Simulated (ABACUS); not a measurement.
## Run report: I, band-structure run

I (Fmmm, 1 atom in the cell), computed with Kohn-Sham DFT of a periodic cell, MS2, SG15 ONCV 1.2 PBE, no spin polarisation (ABACUS 3.10.1).

The structure derives from a Materials Project entry. It belongs to a series of runs on one base structure; here: bands on the converged density.

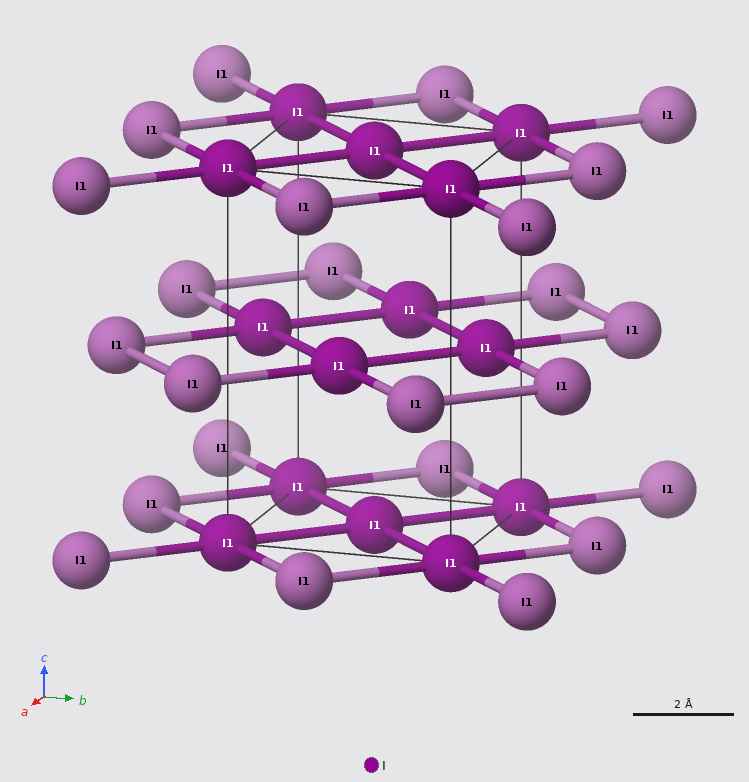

*The structure as given in the input (ball-and-stick view of the cell 4 times as large as that of the calculation, set on its symmetry axes, seen slightly off an axis; neighbours outside the cell are drawn fainter; atoms are numbered from 1 in the order of the input).*

Near neighbours in the crystal (not all of them lie inside the picture): I has 4 I at 3.23 Å.

**Input**
```
INPUT_PARAMETERS
suffix              I
calculation         nscf
basis_type          pw
pseudo_dir          ./
symmetry            -1
dft_functional      MGGA_X_MS2+GGA_C_REGTPSS
ecutwfc             82.0
pseudo_rcut         10
nspin               1
nbands              19
ks_solver           dav
smearing_method     fd
smearing_sigma      0.00367493
scf_thr             1e-08
scf_nmax            100
mixing_type         broyden
mixing_beta         0.7
mixing_tau          1
init_chg            file
pw_diag_thr         1e-07
out_band            1
kpar                4
```

**File STRU**
```
ATOMIC_SPECIES
I 126.9045 I_ONCV_PBE-1.2.upf

LATTICE_CONSTANT
1.8897261246

LATTICE_VECTORS
0.0000000000 2.3656004428 3.9098401324
2.1922454667 0.0000000000 3.9098401324
2.1922454667 2.3656004428 0.0000000000

ATOMIC_POSITIONS
Direct

I
0.0
1
0.0000000000 0.0000000000 0.0000000000 1 1 1
```

**File KPT**
```
K_POINTS
18
Line
0.00000000 0.00000000 0.00000000 10 // G
0.50000000 0.00000000 0.50000000 10 // Y
0.50000000 0.11389424 0.61389424 10 // C
0.05041614 0.50000000 0.55041614 10 // D
0.00000000 0.50000000 0.50000000 10 // X
0.00000000 0.00000000 0.00000000 10 // G
0.50000000 0.50000000 0.00000000 10 // Z
0.94958386 0.50000000 0.44958386 10 // D1
0.86227752 0.36227752 0.50000000 10 // H
0.50000000 0.11389424 0.61389424 1 // C
0.50000000 0.88610576 0.38610576 10 // C1
0.50000000 0.50000000 0.00000000 1 // Z
0.00000000 0.50000000 0.50000000 10 // X
0.13772248 0.63772248 0.50000000 1 // H1
0.86227752 0.36227752 0.50000000 10 // H
0.50000000 0.00000000 0.50000000 1 // Y
0.50000000 0.50000000 0.50000000 10 // L
0.00000000 0.00000000 0.00000000 1 // G
```

Run on 4 threads of Intel Xeon (Granite Rapids), 16 GiB of memory available, shared host.

Run as:
```bash
OMP_NUM_THREADS=1 mpirun -np 4 abacus > log
```

**What the program printed**
```
ABACUS v3.10.1

               Atomic-orbital Based Ab-initio Computation at UStc

 ------------------------------------------------------------------------------------

 READING GENERAL INFORMATION
                           global_out_dir = OUT.I/
                           global_in_card = INPUT
                               pseudo_dir = ./
                              orbital_dir =
                                    DSIZE = 4
                                    GSIZE = 1

 READING UNITCELL INFORMATION
                                    ntype = 1
                  lattice constant (Bohr) = 1.88973
              lattice constant (Angstrom) = 1

 READING ATOM TYPE 1
                               atom label = I
                      L=0, number of zeta = 1
                      L=1, number of zeta = 1
                      L=2, number of zeta = 1
             number of atom for this type = 1

                        TOTAL ATOM NUMBER = 1
DIRECT COORDINATES
    atom                   x                   y                   z     mag                  vx                  vy                  vz
taud_I1            0.0000000000        0.0000000000        0.0000000000  0.0000        0.0000000000        0.0000000000        0.0000000000

                          Volume (Bohr^3) = 273.663
                             Volume (A^3) = 40.5526

 Lattice vectors: (Cartesian coordinate: in unit of a_0)
                   +0             +2.3656            +3.90984
             +2.19225                  +0            +3.90984
             +2.19225             +2.3656                  +0
 Reciprocal vectors: (Cartesian coordinate: in unit of 2 pi/a_0)
            -0.228077           +0.211363           +0.127882
            +0.228077           -0.211363           +0.127882
            +0.228077           +0.211363           -0.127882
 The esolver type has been set to : ksdft_pw

                PAO radial cut off (Bohr) = 10

 Read in pseudopotential file is I_ONCV_PBE-1.2.upf
                     pseudopotential type = NC
          exchange-correlation functional = PBE
                 nonlocal core correction = 0
                        valence electrons = 17
                                     lmax = 2
                           number of zeta = 0
                     number of projectors = 6
                           L of projector = 0
                           L of projector = 0
                           L of projector = 1
                           L of projector = 1
                           L of projector = 2
                           L of projector = 2
 XC functional updated to : MGGA_X_MS2+GGA_C_REGTPSS
          exchange-correlation functional = MGGA_X_MS2+GGA_C_REGTPSS
     initial pseudo atomic orbital number = 0

 SETUP THE ELECTRONS NUMBER
             electron number of element I = 17
       total electron number of element I = 17
            AUTOSET number of electrons:  = 17
                           occupied bands = 9
                                   NBANDS = 19
                                   NLOCAL = 9

%%%%%%%%%%%%%%%%%%%%%%%%%%%%%%%%%%%%%%%%%%%%%%%%%%%%%%%%%%%%%%%%%%%%%%%%%%%%%%%%%%%%%%%%%%%%%%%%%%%%%%%%%%
 Warning: the number of valence electrons in pseudopotential > 7 for I: [Kr] 4d10 5s2 5p5
 Pseudopotentials with additional electrons can yield (more) accurate outcomes, but may be less efficient.
 If you're confident that your chosen pseudopotential is appropriate, you can safely ignore this warning.
%%%%%%%%%%%%%%%%%%%%%%%%%%%%%%%%%%%%%%%%%%%%%%%%%%%%%%%%%%%%%%%%%%%%%%%%%%%%%%%%%%%%%%%%%%%%%%%%%%%%%%%%%%

 SETUP THE PLANE WAVE BASIS
 energy cutoff for charge/potential (unit:Ry) = 328
            fft grid for charge/potential = [ 50, 50, 36 ]
                        fft grid division = [ 1, 1, 1 ]
        big fft grid for charge/potential = [ 50, 50, 36 ]
                                     nbxx = 90000
                                     nrxx = 90000

 SETUP PLANE WAVES FOR CHARGE/POTENTIAL
                    number of plane waves = 27469
                         number of sticks = 1271

 PARALLEL PW FOR CHARGE/POTENTIAL
     PROC   COLUMNS(POT)             PW
        1           1271          27469
 --------------- sum -------------------
        1           1271          27469
                            number of |g| = 3712
                                  max |g| = 29.6594
                                  min |g| = 0

----------- Double Check Mixing Parameters Begin ------------
mixing_type: broyden
mixing_beta: 0.7
mixing_gg0: 1
mixing_gg0_min: 0.1
mixing_ndim: 8
----------- Double Check Mixing Parameters End ------------

 SETUP K-POINTS
                                    nspin = 1
                                   nkstot = 135
K-POINTS DIRECT COORDINATES
 KPOINTS    DIRECT_X    DIRECT_Y    DIRECT_Z  WEIGHT
       1  0.00000000  0.00000000  0.00000000  1.0000
       2  0.05000000  0.00000000  0.05000000  1.0000
       3  0.10000000  0.00000000  0.10000000  1.0000
       4  0.15000000  0.00000000  0.15000000  1.0000
       5  0.20000000  0.00000000  0.20000000  1.0000
       6  0.25000000  0.00000000  0.25000000  1.0000
       7  0.30000000  0.00000000  0.30000000  1.0000
       8  0.35000000  0.00000000  0.35000000  1.0000
       9  0.40000000  0.00000000  0.40000000  1.0000
      10  0.45000000  0.00000000  0.45000000  1.0000
      11  0.50000000  0.00000000  0.50000000  1.0000
      12  0.50000000  0.01138942  0.51138942  1.0000
      13  0.50000000  0.02277885  0.52277885  1.0000
      14  0.50000000  0.03416827  0.53416827  1.0000
      15  0.50000000  0.04555770  0.54555770  1.0000
      16  0.50000000  0.05694712  0.55694712  1.0000
      17  0.50000000  0.06833654  0.56833654  1.0000
      18  0.50000000  0.07972597  0.57972597  1.0000
      19  0.50000000  0.09111539  0.59111539  1.0000
      20  0.50000000  0.10250482  0.60250482  1.0000
      21  0.50000000  0.11389424  0.61389424  1.0000
      22  0.45504161  0.15250482  0.60754643  1.0000
      23  0.41008323  0.19111539  0.60119862  1.0000
      24  0.36512484  0.22972597  0.59485081  1.0000
      25  0.32016646  0.26833654  0.58850300  1.0000
      26  0.27520807  0.30694712  0.58215519  1.0000
      27  0.23024968  0.34555770  0.57580738  1.0000
      28  0.18529130  0.38416827  0.56945957  1.0000
      29  0.14033291  0.42277885  0.56311176  1.0000
      30  0.09537453  0.46138942  0.55676395  1.0000
[... 105 further k points ...]

           k-point number in this process = 34
       minimum distributed K point number = 33

[... K-POINTS CARTESIAN COORDINATES: 34 rows ...]

[... K-POINTS DIRECT COORDINATES: 34 rows ...]

 SETUP PLANE WAVES FOR WAVE FUNCTIONS
     energy cutoff for wavefunc (unit:Ry) = 82
              fft grid for wave functions = [ 50, 50, 36 ]
                    number of plane waves = 4375
                         number of sticks = 375

 PARALLEL PW FOR WAVE FUNCTIONS
     PROC   COLUMNS(POT)             PW
        1            375           4375
 --------------- sum -------------------
        1            375           4375

 SETUP NONLOCAL PSEUDOPOTENTIALS IN PLANE WAVE BASIS
 I non-local projectors:
 projector 1 L=0
 projector 2 L=0
 projector 3 L=1
 projector 4 L=1
 projector 5 L=2
 projector 6 L=2
      TOTAL NUMBER OF NONLOCAL PROJECTORS = 18

 Init Non-Local PseudoPotential table :
 Init Non-Local-Pseudopotential done.

                                     npwx = 3444

 -------------------------------------------
 NONSELF-CONSISTENT
 -------------------------------------------
                                 init_chg = file
 try to read charge from file
 Read in the charge density: OUT.I//I-CHARGE-DENSITY.restart
 try to read kinetic energy density from file
 Read in the kinetic energy density: OUT.I//I-TAU-DENSITY.restart

 PW ALGORITHM --------------- ION=   1  ELEC=   1--------------------------------
 k(1/135) Iter steps (avg)=16 threshold=1e-07
 k(2/135) Iter steps (avg)=17 threshold=1e-07
 k(3/135) Iter steps (avg)=21 threshold=1e-07
 k(4/135) Iter steps (avg)=24 threshold=1e-07
 k(5/135) Iter steps (avg)=19 threshold=1e-07
 k(6/135) Iter steps (avg)=18 threshold=1e-07
 k(7/135) Iter steps (avg)=25 threshold=1e-07
 k(8/135) Iter steps (avg)=21 threshold=1e-07
 k(9/135) Iter steps (avg)=21 threshold=1e-07
 k(10/135) Iter steps (avg)=19 threshold=1e-07
 k(11/135) Iter steps (avg)=48 threshold=1e-07
 k(12/135) Iter steps (avg)=28 threshold=1e-07
 k(13/135) Iter steps (avg)=23 threshold=1e-07
 k(14/135) Iter steps (avg)=19 threshold=1e-07
 k(15/135) Iter steps (avg)=20 threshold=1e-07
 k(16/135) Iter steps (avg)=18 threshold=1e-07
 k(17/135) Iter steps (avg)=17 threshold=1e-07
 k(18/135) Iter steps (avg)=18 threshold=1e-07
 k(19/135) Iter steps (avg)=18 threshold=1e-07
 k(20/135) Iter steps (avg)=17 threshold=1e-07
 k(21/135) Iter steps (avg)=17 threshold=1e-07
 k(22/135) Iter steps (avg)=20 threshold=1e-07
 k(23/135) Iter steps (avg)=19 threshold=1e-07
 k(24/135) Iter steps (avg)=19 threshold=1e-07
 k(25/135) Iter steps (avg)=21 threshold=1e-07
 k(26/135) Iter steps (avg)=23 threshold=1e-07
 k(27/135) Iter steps (avg)=22 threshold=1e-07
 k(28/135) Iter steps (avg)=20 threshold=1e-07
 k(29/135) Iter steps (avg)=18 threshold=1e-07
 k(30/135) Iter steps (avg)=17 threshold=1e-07
 k(31/135) Iter steps (avg)=21 threshold=1e-07
 k(32/135) Iter steps (avg)=20 threshold=1e-07
 k(33/135) Iter steps (avg)=19 threshold=1e-07
 k(34/135) Iter steps (avg)=22 threshold=1e-07
[... levels at 34 k points of this process ...]

 Density error is 0.00000000000
                          Error Threshold = 1.00000000000e-07
----------------------------------------------------------
     Energy           Rydberg                 eV
----------------------------------------------------------
 E_KohnSham     -196.8440079282      -2678.2001249812
 E_KS(sigma->0) -196.8437374006      -2678.1964442637
 E_Harris       -196.8440079282      -2678.2001249812
 E_band         -25.1654380394       -342.3933500024
 E_one_elec     -106.0981079029      -1443.5388144978
 E_Hartree      52.0311418119        707.9200020879
 E_xc           -17.7217014021       -241.1161173238
 E_Ewald        -125.0547993798      -1701.4578338127
 E_entropy(-TS) -0.0005410553        -0.0073614349
 E_descf        0.0000000000         0.0000000000
 E_exx          0.0000000000         0.0000000000
 E_Fermi        0.5819550392         7.9179045125
----------------------------------------------------------

 charge density convergence is achieved
 final etot is -2678.2001250 eV
 EFERMI = 7.9179045125 eV

 STATE ENERGY(eV) AND OCCUPATIONS    NSPIN == 1
 1/34 kpoint (Cartesian) = 0.0000 0.0000 0.0000 (3431 pws)
       1       -36.5158      0.0148148
       2       -36.4882      0.0148148
       3       -36.2795      0.0148148
       4       -36.2618      0.0148148
       5       -36.2089      0.0148148
       6       -5.57114      0.0148148
       7        6.38646      0.0148148
       8        9.30366    1.36188e-14
       9        9.61617    2.62886e-17
      10        13.3307    1.43182e-49
      11        16.3889    3.91610e-76
      12        17.1546    8.74708e-83
      13        21.2404        0.00000
      14        21.5854        0.00000
      15        21.7462        0.00000
      16        22.7309        0.00000
      17        26.9615        0.00000
      18        27.2409        0.00000
      19        30.6958        0.00000

 2/34 kpoint (Cartesian) = 0.0000 0.021136 0.0000 (3429 pws)
       1       -36.5148      0.0148148
       2       -36.4886      0.0148148
       3       -36.2797      0.0148148
       4       -36.2620      0.0148148
       5       -36.2085      0.0148148
       6       -5.52151      0.0148148
       7        6.42287      0.0148148
       8        9.09651    8.57927e-13
       9        9.39246    2.30597e-15
      10        13.4117    2.83429e-50
      11        16.7183    5.39214e-79
      12        17.4573    2.05222e-85
      13        20.4532        0.00000
      14        20.5454        0.00000
      15        23.0361        0.00000
      16        23.5545        0.00000
      17        24.8882        0.00000
      18        29.2725        0.00000
      19        30.7760        0.00000

 3/34 kpoint (Cartesian) = 0.0000 0.042273 0.0000 (3435 pws)
       1       -36.5117      0.0148148
       2       -36.4895      0.0148148
       3       -36.2802      0.0148148
       4       -36.2624      0.0148148
       5       -36.2074      0.0148148
       6       -5.37415      0.0148148
       7        6.52914      0.0148148
       8        8.57193    3.08960e-08
       9        8.82260    2.05424e-10
      10        13.6329    3.39592e-52
      11        17.6093    9.82195e-87
      12        18.2500        0.00000
      13        19.4127        0.00000
      14        19.5257        0.00000
      15        22.8238        0.00000
      16        24.5515        0.00000
      17        24.9593        0.00000
      18        31.0165        0.00000
      19        31.0333        0.00000

 4/34 kpoint (Cartesian) = 0.0000 0.063409 0.0000 (3429 pws)
       1       -36.5070      0.0148148
       2       -36.4909      0.0148148
       3       -36.2809      0.0148148
       4       -36.2631      0.0148148
       5       -36.2056      0.0148148
       6       -5.13385      0.0148148
       7        6.69630      0.0148148
       8        7.90285     0.00851455
       9        8.08163    0.000540081
      10        13.9666    4.28735e-55
      11        18.5527        0.00000
      12        18.5769        0.00000
      13        18.8883        0.00000
      14        19.0651        0.00000
      15        21.2750        0.00000
      16        26.2065        0.00000
      17        26.5475        0.00000
      18        30.1882        0.00000
      19        31.4161        0.00000

 5/34 kpoint (Cartesian) = 0.0000 0.084545 0.0000 (3427 pws)
       1       -36.5010      0.0148148
       2       -36.4928      0.0148148
       3       -36.2819      0.0148148
       4       -36.2639      0.0148148
       5       -36.2034      0.0148148
       6       -4.80958      0.0148148
       7        6.90917      0.0148148
       8        7.21360      0.0148148
       9        7.28928      0.0148148
      10        14.3911    8.80841e-59
      11        17.7421    6.90064e-88
      12        17.8901    3.57320e-89
      13        18.3850        0.00000
      14        20.4291        0.00000
      15        21.6764        0.00000
      16        27.8900        0.00000
      17        28.2712        0.00000
      18        28.3039        0.00000
      19        30.3810        0.00000

 6/34 kpoint (Cartesian) = 0.0000 0.10568 0.0000 (3427 pws)
       1       -36.4949      0.0148148
       2       -36.4944      0.0148148
       3       -36.2830      0.0148148
       4       -36.2649      0.0148148
       5       -36.2009      0.0148148
       6       -4.41604      0.0148148
       7        6.50870      0.0148148
       8        6.57349      0.0148148
       9        7.14670      0.0148148
      10        14.8251    1.49901e-62
      11        17.0313    1.02932e-81
      12        17.0863    3.42830e-82
      13        17.4440    2.68017e-85
      14        22.1596        0.00000
      15        23.1296        0.00000
      16        26.2878        0.00000
      17        28.7414        0.00000
      18        29.9254        0.00000
      19        30.1105        0.00000

[... levels at 28 further k points ...]

 --------------------------------------------
 !FINAL_ETOT_IS -2678.200124981177 eV
 --------------------------------------------

 Output bands in file: OUT.I/BANDS_1.dat
```

**Standard output**
```
ABACUS v3.10.1

               Atomic-orbital Based Ab-initio Computation at UStc

 dft_functional readin is: MGGA_X_MS2+GGA_C_REGTPSS
 dft_functional in pseudopot file is: PBE
 Please make sure this is what you need

%%%%%%%%%%%%%%%%%%%%%%%%%%%%%%%%%%%%%%%%%%%%%%%%%%%%%%%%%%%%%%%%%%%%%%%%%%%%%%%%%%%%%%%%%%%%%%%%%%%%%%%%%
 Warning: the number of valence electrons in pseudopotential > 7 for I: [Kr] 4d10 5s2 5p5
 Pseudopotentials with additional electrons can yield (more) accurate outcomes, but may be less efficient.
 If you're confident that your chosen pseudopotential is appropriate, you can safely ignore this warning.
%%%%%%%%%%%%%%%%%%%%%%%%%%%%%%%%%%%%%%%%%%%%%%%%%%%%%%%%%%%%%%%%%%%%%%%%%%%%%%%%%%%%%%%%%%%%%%%%%%%%%%%%%

 UNIFORM GRID DIM        : 50 * 50 * 36
 UNIFORM GRID DIM(BIG)   : 50 * 50 * 36
func,idMGGA_X_MS2 223
func,idGGA_C_REGTPSS 83
 ---------------------------------------------------------
 ---------------------------------------------------------
 SPIN    KPOINTS         PROCESSORS  THREADS
 1       135             4           4
 ---------------------------------------------------------
 Use plane wave basis
 ---------------------------------------------------------
 ELEMENT NATOM       XC
 I       1
 ---------------------------------------------------------
 Initial plane wave basis and FFT box
 ---------------------------------------------------------
 -------------------------------------------
 NONSELF-CONSISTENT :
 -------------------------------------------
 START CHARGE      : file
 ITER       ETOT/eV          EDIFF/eV         DRHO         DKIN     TIME/s
 DA1     -2.67820012e+03   0.00000000e+00   0.0000e+00   0.0000e+00  46.55
```

**Key numbers**

- outcome: converged
- space group (tolerance 0.01 Å): Fmmm (69)
- electrons treated: 17
- Fermi energy of the self-consistent step: 8.215 eV
- wall time: 47 s (CPU time 3.1 min)
- peak memory: 0.48 GiB

**Notes**

The cell holds an odd number of electrons but the run has no spin polarisation.
